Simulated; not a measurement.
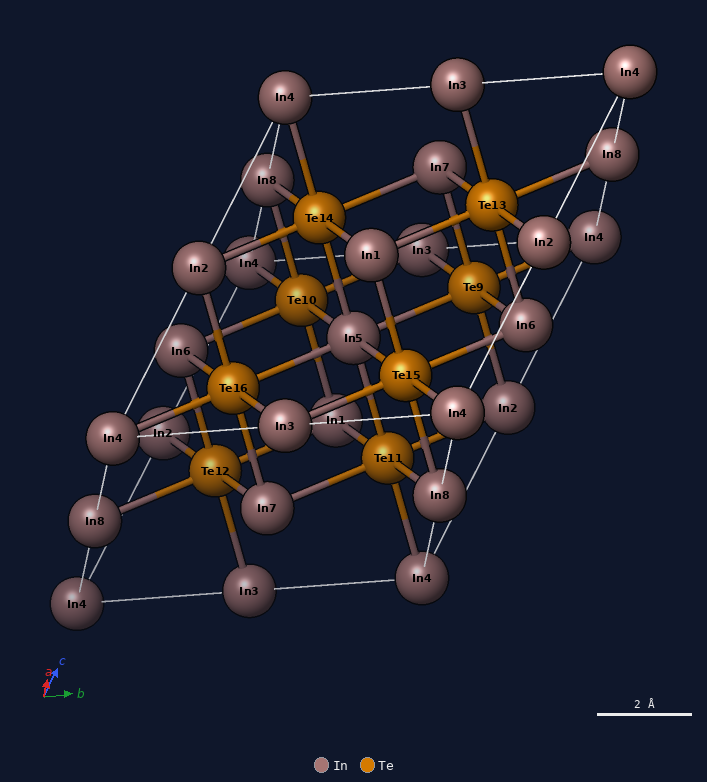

**Figure 1.** The input geometry (ball-and-stick view of the cell of the calculation, seen at an oblique angle; atoms are numbered from 1 in the order of the input).

**InTe: molecular dynamics (part 1 of 2)**

InTe (Fm-3m, 16 atoms in the cell), computed with DFT PBE, scalar-relativistic, plane waves, PAW, no spin polarisation.

The structure derives from an entry of the Crystallography Open Database. Some settings of this run were made unusual or wrong on purpose. Figures and captions count atoms from 1; the log counts them from 0 in places.

Output
```
Warning: md: disabling space-group detection — thermal motion breaks the input geometry's symmetry, so no spatial operation reduces the k-mesh or symmetrises the density; time reversal is kept, so that k and −k are solved as one point where they differ and the mesh holds both, and exact exchange and, on two spinor components, a DFT+U term hold to it where the run has them: on two components no moment then forms, and a state that bears one, which a typed moment (crystal.atoms[].spin; refused beside efield: under a hybrid functional) reaches, can lie lower, under hf by electronvolts; crystal.symmetry.detect: false (a key that needs symmetry detection or time reversal refuses this as the deck is read) with time_reversal: false beside it drops time reversal too
Warning: output.stress: scf.convergence.dr2_threshold = 1e-7 eV (the SCF's general default) is looser than the 1.6e-9 eV advised for a printed stress (1e-10 eV for each atom of the cell: 16). What an SCF threshold leaves in a stress goes as its square root, and in the free energy as the threshold itself, and one threshold admits the most on a small cell: of the crystals measured, under no hybrid functional and no lock of the moments, on runs that ended without the residual-converged pass, on stresses that held no estimate of that error, the worst erred by over 100 MPa in a component at 1e-7 eV an atom and by under 5 at 1e-10. Set scf.convergence.dr2_threshold to 1.6e-9 eV or tighter. The threshold is an SCF's pass mark: one that does not reach it within its budget of iterations ends unconverged, or closes short of it on a stop that the run arms, and scf.convergence.dr2_threshold's page says what that costs each kind of run
Engine: dft, aarch64-unknown-linux-gnu
Pseudopotentials: kind: paw
Pseudopotential: In, paw, valence charge 13, recommended cutoff 420 eV (normal), In.paw
Pseudopotential: Te, paw, valence charge 16, recommended cutoff 420 eV (normal), Te.paw
Functional definition: PBE
  parameter kappa = 0.804
  parameter beta = 0.06672455060314922
  exchange = pbe_x(kappa = kappa, mu = beta*pi^2/3)
  correlation = pbe_c(beta = beta)
Crystal: 16 atoms, lattice volume = 391.884 Å³
Basis set: ecut = 420 eV, 7727 PW (Γ), exchange–correlation on 120×120×120 points (8 copies of the dense FFT grid, shifted against one another)
Bands: 140, of which v1, the nominal top of the filled ones, is band 116 counted from 1 (115 counted from 0)
Symmetry: 1 space group operations
k-points: 4 of 8 (time reversal used)
Non-local potential: In, projectors of the file, l = 0: 2, l = 1: 2, l = 2: 2, l = 3: 2
Non-local potential: Te, projectors of the file, l = 0: 2, l = 1: 2, l = 2: 2, l = 3: 2
PAW form: soft (Blöchl's): semilocal exchange-correlation on the pseudo side does not see the compensation charge
PAW one-centre angular grid: In, 590 points (default); XC on 64 Gauss nodes
PAW one-centre angular grid: Te, 590 points (default); XC on 64 Gauss nodes
Initial density: superposition of atomic densities (neutral atoms: chi_scale 0, normalization atom), corrected by the library's trained network
Initial wavefunctions: pseudopotential atomic-orbital guess
Functional: x = pbe(κ = 0.804, μ = 0.2195149727645171), c = pbe(β = 0.06672455060314922)
SCF iter   1: F=—  HF=-100622.447278 eV  |F-HF|=—  |Δ(HF+E_count)|=         —  Δρ=1.64e-3  dr2=1.24e-2  ethr=1.77e-3  ⟨swp⟩=6.2  Hψ=2272  notcnv=0  defer=32
preconditioner: auto → Resta (q_TF=auto, 2.500 Å⁻¹)  ε∞=3.8  [insulator: Δε(μ)=0.550 eV  Ē_g=13.924 eV  σ=0.069 eV  W_gap=0.81  n_scr=112 (ndim 8)  ℏωp=23.1 eV  f_vac=0.000  D(μ)=6.58/eV (n_scr^D=26)  ε∞_Penn≈3.8]
SCF iter   2: F=—  HF=-100622.438260 eV  |F-HF|=—  |Δ(HF+E_count)|=   9.02e-3  Δρ=9.29e-4  dr2=3.91e-3  ethr=5.33e-6  ⟨swp⟩=2.0  Hψ=1108  notcnv=0  defer=35
SCF iter   3: F=—  HF=-100622.438433 eV  |F-HF|=—  |Δ(HF+E_count)|=   1.73e-4  Δρ=3.94e-4  dr2=6.23e-4  ethr=1.69e-6  ⟨swp⟩=3.0  Hψ=1109  notcnv=0  defer=35
SCF iter   4: F=—  HF=-100622.438504 eV  |F-HF|=—  |Δ(HF+E_count)|=   7.09e-5  Δρ=1.07e-4  dr2=3.98e-5  ethr=2.68e-7  ⟨swp⟩=2.0  Hψ=644  notcnv=0  defer=35
SCF iter   5: F=—  HF=-100622.438396 eV  |F-HF|=—  |Δ(HF+E_count)|=   1.07e-4  Δρ=2.28e-5  dr2=2.39e-6  ethr=1.72e-8  ⟨swp⟩=2.0  Hψ=964  notcnv=0  defer=35
SCF iter   6: F=—  HF=-100622.438398 eV  |F-HF|=—  |Δ(HF+E_count)|=   2.04e-6  Δρ=9.82e-6  dr2=2.71e-7  ethr=1.03e-9  ⟨swp⟩=2.0  Hψ=751  notcnv=0  defer=35
SCF iter   7: F=-100622.438398 eV  HF=-100622.438398 eV  |F-HF|=1.05e-9  |Δ(HF+E_count)|=   6.14e-8  Δρ=1.03e-6  dr2=7.48e-9  ethr=4.31e-11  ⟨swp⟩=4.0  Hψ=1826  notcnv=0
SCF 1 converged in 7 iterations: F = -100622.438398 eV  dr2 = 7.48e-9
  greatest PAW one-centre occupation: 0.998 electrons in one spin orbital (limit 2), on the Te atom at site 15 (counted from 0), in its partial waves of l = 2
md step     0: t =     0.00 fs  T =   800.0 K  F+E_penalty+E_count = -100622.43839841 eV  E_kin = 1.551120 eV  conserved = -100620.88727842 eV  P_inst = 17.8266 GPa  (7 SCF iters)
Initial density: handed on by an earlier stage of this run
Initial wavefunctions: those handed on with the density
iter 1 solved again at ethr=7.41e-6 eV; its pass at ethr=3.10e-3 eV (dr2=1.72e-2 eV) is discarded
SCF iter   1: F=—  HF=-100622.316988 eV  |F-HF|=—  |Δ(HF+E_count)|=         —  Δρ=2.75e-3  dr2=1.74e-2  ethr=7.41e-6  ⟨swp⟩=4.5  Hψ=3704  notcnv=0
preconditioner: auto → Resta (q_TF=auto, 2.500 Å⁻¹)  ε∞=3.7  [insulator: Δε(μ)=0.505 eV  Ē_g=13.946 eV  σ=0.069 eV  W_gap=0.76  n_scr=112 (ndim 8)  ℏωp=23.1 eV  f_vac=0.000  D(μ)=6.50/eV (n_scr^D=26)  ε∞_Penn≈3.7]
SCF iter   2: F=—  HF=-100622.312785 eV  |F-HF|=—  |Δ(HF+E_count)|=   4.20e-3  Δρ=1.27e-3  dr2=3.13e-3  ethr=7.41e-6  ⟨swp⟩=2.0  Hψ=848  notcnv=0
SCF iter   3: F=—  HF=-100622.312700 eV  |F-HF|=—  |Δ(HF+E_count)|=   8.58e-5  Δρ=3.26e-4  dr2=2.67e-4  ethr=1.35e-6  ⟨swp⟩=2.2  Hψ=777  notcnv=0
SCF iter   4: F=—  HF=-100622.312739 eV  |F-HF|=—  |Δ(HF+E_count)|=   3.98e-5  Δρ=3.98e-5  dr2=1.05e-5  ethr=1.15e-7  ⟨swp⟩=2.0  Hψ=648  notcnv=0
SCF iter   5: F=—  HF=-100622.312702 eV  |F-HF|=—  |Δ(HF+E_count)|=   3.77e-5  Δρ=1.30e-5  dr2=6.54e-7  ethr=4.51e-9  ⟨swp⟩=2.0  Hψ=1017  notcnv=0
SCF iter   6: F=-100622.312702 eV  HF=-100622.312702 eV  |F-HF|=2.24e-8  |Δ(HF+E_count)|=   2.85e-7  Δρ=3.66e-6  dr2=5.17e-8  ethr=4.31e-11  ⟨swp⟩=5.0  Hψ=1897  notcnv=0
SCF 2 converged in 6 iterations: F = -100622.312702 eV  dr2 = 5.17e-8
  greatest PAW one-centre occupation: 0.998 electrons in one spin orbital (limit 2), on the Te atom at site 14 (counted from 0), in its partial waves of l = 2
md step     1: t =    12.00 fs  T =   736.3 K  F+E_penalty+E_count = -100622.31270201 eV  E_kin = 1.427558 eV  conserved = -100620.88514447 eV  P_inst = 17.9571 GPa  (6 SCF iters)
[... from here on the SCF iterations and repeated set-up lines of each step are left out, up to the last step ...]
SCF 3 converged in 6 iterations: F = -100621.978121 eV  dr2 = 4.54e-8
md step     2: t =    24.00 fs  T =   567.9 K  F+E_penalty+E_count = -100621.97812077 eV  E_kin = 1.101114 eV  conserved = -100620.87700667 eV  P_inst = 18.2970 GPa  (6 SCF iters)
SCF 4 converged in 6 iterations: F = -100621.566120 eV  dr2 = 3.40e-8
md step     3: t =    36.00 fs  T =   361.3 K  F+E_penalty+E_count = -100621.56611999 eV  E_kin = 0.700493 eV  conserved = -100620.86562712 eV  P_inst = 18.7016 GPa  (6 SCF iters)
SCF 5 converged in 6 iterations: F = -100621.253158 eV  dr2 = 2.44e-8
md step     4: t =    48.00 fs  T =   204.1 K  F+E_penalty+E_count = -100621.25315762 eV  E_kin = 0.395803 eV  conserved = -100620.85735433 eV  P_inst = 18.9960 GPa  (6 SCF iters)
SCF 6 converged in 4 iterations: F = -100621.165007 eV  dr2 = 5.96e-8
md step     5: t =    60.00 fs  T =   158.6 K  F+E_penalty+E_count = -100621.16500746 eV  E_kin = 0.307480 eV  conserved = -100620.85752775 eV  P_inst = 19.0647 GPa  (4 SCF iters)
SCF 7 converged in 4 iterations: F = -100621.300381 eV  dr2 = 2.05e-8
md step     6: t =    72.00 fs  T =   224.7 K  F+E_penalty+E_count = -100621.30038120 eV  E_kin = 0.435680 eV  conserved = -100620.86470150 eV  P_inst = 18.9116 GPa  (4 SCF iters)
SCF 8 converged in 4 iterations: F = -100621.551175 eV  dr2 = 1.72e-8
md step     7: t =    84.00 fs  T =   350.0 K  F+E_penalty+E_count = -100621.55117508 eV  E_kin = 0.678638 eV  conserved = -100620.87253660 eV  P_inst = 18.6380 GPa  (4 SCF iters)
SCF 9 converged in 4 iterations: F = -100621.793845 eV  dr2 = 2.57e-8
md step     8: t =    96.00 fs  T =   473.1 K  F+E_penalty+E_count = -100621.79384523 eV  E_kin = 0.917272 eV  conserved = -100620.87657318 eV  P_inst = 18.3624 GPa  (4 SCF iters)
SCF 10 converged in 4 iterations: F = -100621.958346 eV  dr2 = 2.52e-8
md step     9: t =   108.00 fs  T =   557.8 K  F+E_penalty+E_count = -100621.95834647 eV  E_kin = 1.081519 eV  conserved = -100620.87682721 eV  P_inst = 18.1552 GPa  (4 SCF iters)
SCF 11 converged in 6 iterations: F = -100622.032801 eV  dr2 = 9.07e-8
md step    10: t =   120.00 fs  T =   596.8 K  F+E_penalty+E_count = -100622.03280081 eV  E_kin = 1.157164 eV  conserved = -100620.87563658 eV  P_inst = 18.0315 GPa  (6 SCF iters)
SCF 12 converged in 4 iterations: F = -100622.031134 eV  dr2 = 3.11e-8
md step    11: t =   132.00 fs  T =   596.3 K  F+E_penalty+E_count = -100622.03113413 eV  E_kin = 1.156247 eV  conserved = -100620.87488708 eV  P_inst = 17.9788 GPa  (4 SCF iters)
SCF 13 converged in 4 iterations: F = -100621.964451 eV  dr2 = 1.70e-8
md step    12: t =   144.00 fs  T =   562.0 K  F+E_penalty+E_count = -100621.96445055 eV  E_kin = 1.089579 eV  conserved = -100620.87487126 eV  P_inst = 17.9847 GPa  (4 SCF iters)
SCF 14 converged in 4 iterations: F = -100621.835346 eV  dr2 = 9.84e-9
md step    13: t =   156.00 fs  T =   495.5 K  F+E_penalty+E_count = -100621.83534599 eV  E_kin = 0.960752 eV  conserved = -100620.87459370 eV  P_inst = 18.0417 GPa  (4 SCF iters)
SCF 15 converged in 4 iterations: F = -100621.652285 eV  dr2 = 1.16e-8
md step    14: t =   168.00 fs  T =   402.1 K  F+E_penalty+E_count = -100621.65228487 eV  E_kin = 0.779637 eV  conserved = -100620.87264757 eV  P_inst = 18.1378 GPa  (4 SCF iters)
SCF 16 converged in 4 iterations: F = -100621.449565 eV  dr2 = 5.18e-8
md step    15: t =   180.00 fs  T =   299.6 K  F+E_penalty+E_count = -100621.44956471 eV  E_kin = 0.580948 eV  conserved = -100620.86861665 eV  P_inst = 18.2424 GPa  (4 SCF iters)
SCF 17 converged in 4 iterations: F = -100621.291186 eV  dr2 = 3.50e-8
md step    16: t =   192.00 fs  T =   220.1 K  F+E_penalty+E_count = -100621.29118605 eV  E_kin = 0.426840 eV  conserved = -100620.86434591 eV  P_inst = 18.3041 GPa  (4 SCF iters)
iter 1 solved again at ethr=1.97e-6 eV; its pass at ethr=3.10e-3 eV (dr2=4.57e-3 eV) is discarded
SCF iter   1: F=—  HF=-100621.243343 eV  |F-HF|=—  |Δ(HF+E_count)|=         —  Δρ=1.42e-3  dr2=5.28e-3  ethr=1.97e-6  ⟨swp⟩=3.2  Hψ=3222  notcnv=0
preconditioner: auto → Resta (q_TF=auto, 2.500 Å⁻¹)  ε∞=3.8  [insulator: Δε(μ)=0.174 eV  Ē_g=13.859 eV  σ=0.069 eV  W_gap=0.50  n_scr=112 (ndim 8)  ℏωp=23.1 eV  f_vac=0.000  D(μ)=5.08/eV (n_scr^D=26)  ε∞_Penn≈3.8]
SCF iter   2: F=—  HF=-100621.242128 eV  |F-HF|=—  |Δ(HF+E_count)|=   1.22e-3  Δρ=6.53e-4  dr2=8.40e-4  ethr=1.97e-6  ⟨swp⟩=2.0  Hψ=863  notcnv=0
SCF iter   3: F=—  HF=-100621.242112 eV  |F-HF|=—  |Δ(HF+E_count)|=   1.61e-5  Δρ=1.83e-4  dr2=8.27e-5  ethr=3.62e-7  ⟨swp⟩=2.0  Hψ=710  notcnv=0
SCF iter   4: F=—  HF=-100621.242083 eV  |F-HF|=—  |Δ(HF+E_count)|=   2.91e-5  Δρ=2.49e-5  dr2=3.66e-6  ethr=3.56e-8  ⟨swp⟩=2.2  Hψ=776  notcnv=0
SCF iter   5: F=—  HF=-100621.242083 eV  |F-HF|=—  |Δ(HF+E_count)|=   2.20e-7  Δρ=7.68e-6  dr2=2.04e-7  ethr=1.58e-9  ⟨swp⟩=2.0  Hψ=1025  notcnv=0
SCF iter   6: F=-100621.242083 eV  HF=-100621.242083 eV  |F-HF|=6.40e-10  |Δ(HF+E_count)|=   1.19e-7  Δρ=2.20e-6  dr2=2.38e-8  ethr=4.31e-11  ⟨swp⟩=5.0  Hψ=1872  notcnv=0
SCF 18 converged in 6 iterations: F = -100621.242083 eV  dr2 = 2.38e-8
md step    17: t =   204.00 fs  T =   195.5 K  F+E_penalty+E_count = -100621.24208269 eV  E_kin = 0.379121 eV  conserved = -100620.86296131 eV  P_inst = 18.2722 GPa  (6 SCF iters)
```

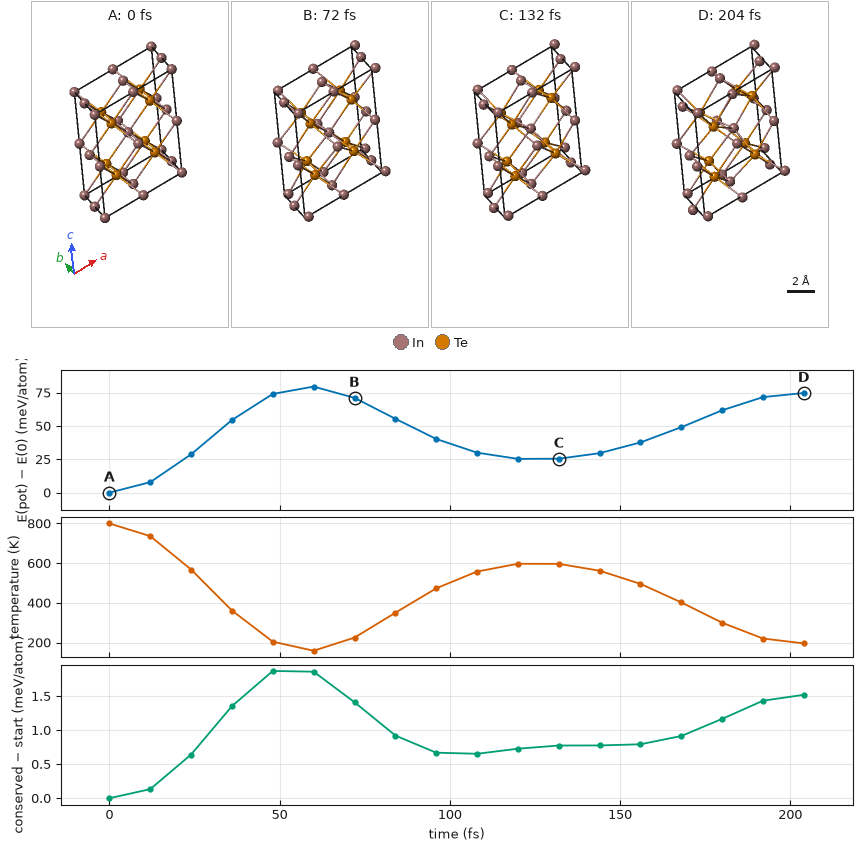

**Figure 2.** Frames of the molecular dynamics (ball-and-stick, reduced simulation cell, seen slightly off an axis) above the curves, on which the letters mark them. The trajectory kept here has 18 frames over 204 fs. The temperature starts at 800 K, ranges from 159 to 800 K and averages 436 K over the second half. The potential energy ends 74.8 meV/atom above its first value. The conserved quantity stays within 1.9 meV/atom. With the common drift removed, the root-mean-square displacement is 0.31 Å, and In5 has moved furthest (0.53 Å).

```
SCF converged after 6 iterations
Free energy (F): -100621.242083 eV
Harris-Foulkes:  -100621.242083 eV  (|F-HF|=6.40e-10)
Internal energy: -100621.153574 eV  (E = F + TS)
E sigma→0 (E₀):  -100621.197828 eV
Entropy (-TS):   -0.088509 eV (-5.532 meV/atom)
Fermi energy:    12.984394 eV
--- Per-component energies (eV) ---
  E_band       = -1633.209609
  E_kinetic    = 3428.176441
  E_local      = -16439.203244  (includes V_loc(G=0)·N_el)
  E_nonlocal   = 457.209654
  E_hartree    = 9014.860872
  E_xc         = -2744.255206
  E_vxc        = -1663.503555  (∫ρ·V_xc dr)
  E_paw        = -70526.126640  (= ΣΔE_a)
  E_vpaw       = -5445.611146  (= ΣTr[D̂ρ^β])
  E_aug_tail   = -0.001226  (compensation charges beyond the density's cutoff)
  E_ewald      = -23811.814226
  E_smearing   = -0.088509  (= −TS)
  E_closure    = 0.000000  (closes the sum)
  Σ components = -100621.242083   (vs F -100621.242083, Δ=0.00e0)
--- Forces (eV/Å), atoms counted from 1 ---
  atom   1  In     0.54454875     0.25469951    -0.14654707
  atom   2  In    -0.26205826    -1.04464201     0.09309334
  atom   3  In    -0.60321745    -0.59994898     0.22620035
  atom   4  In    -0.87800310     0.94839638    -0.11291113
  atom   5  In     0.86926689    -0.07598018     0.06680848
  atom   6  In     0.88909558     0.26233954     0.71849284
  atom   7  In     0.74631857     0.37054230     0.23669321
  atom   8  In    -0.37210834     0.41082039    -0.65492202
  atom   9  Te    -0.19365397     0.76213265     0.56528486
  atom  10  Te    -0.02859611    -0.10483353    -1.22553821
  atom  11  Te     0.15101537     0.02949139    -0.85314548
  atom  12  Te    -0.18570124     0.94637532    -0.41652504
  atom  13  Te    -0.31162669    -0.14574758     1.42063675
  atom  14  Te     0.53587075    -0.72174058     0.30686869
  atom  15  Te    -0.19654205    -1.06881162     0.04575466
  atom  16  Te    -0.70460376    -0.22307211    -0.27025184
  max |Σ_I F_I| component: 2.09e-5 eV/Å
--- Stress (GPa, compression-positive) ---
       18.516670       2.209413      -2.154790
        2.209413      18.490274       1.914672
       -2.154790       1.914672      17.478916
  P = ⅓ Tr σ = 18.1620 GPa (181.620 kbar)
--- MD trajectory: 17 steps, t = 0.0 → 204.0 fs ---
  final state: T = 195.5 K   F+E_penalty+E_count = -100621.24208269 eV   E_kin = 0.379121 eV
  conserved energy: peak-to-peak 2.992e-2 eV (1.870e-3 eV/atom) over 204.0 fs
```

The PBE dynamics run behind this (16 atoms in its input) took 1.7 min of wall time on 4 threads of Arm Neoverse V2. Launch command: `dft run input.yaml --threads 4 --pin off --max-ram 5120MiB --backend cpu --events-out ev --progress --plain --runs-dir out`. The host was shared with other jobs. The program was a development build.
